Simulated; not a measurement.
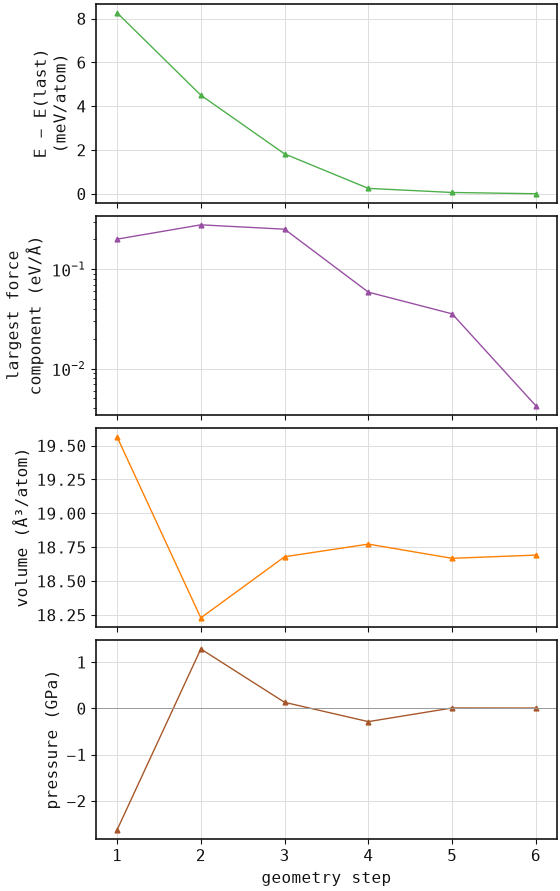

History of a geometry optimisation. The run: SrGaSiH (P3m1, 4 atoms in the cell), by the program, DFT, PAW plane waves, r2SCAN; cutoff 500 eV, 5×5×4 k-mesh, Fermi–Dirac smearing of 0.1 eV. Atoms and cell relax. A closing SCF on a freshly chosen basis isn't drawn.

The optimisation met its thresholds at geometry 6, counting the start as the first. The energy fell by about 8.3 meV/atom from the first step to the last. The largest force component goes from about 0.2 eV/Å at the start to 4 × 10⁻³ eV/Å at the end. The volume shrinks from 19.6 to 18.7 Å³ per atom (−4 %), overshooting to 18.2 at step 2, as the pressure goes from −2.6 GPa to about 0 GPa.

The run behind this (4 atoms in its input) took 43 s of wall time on one thread of Intel Xeon Platinum 8488C (Sapphire Rapids). The host was shared with other jobs. The program was a development build.
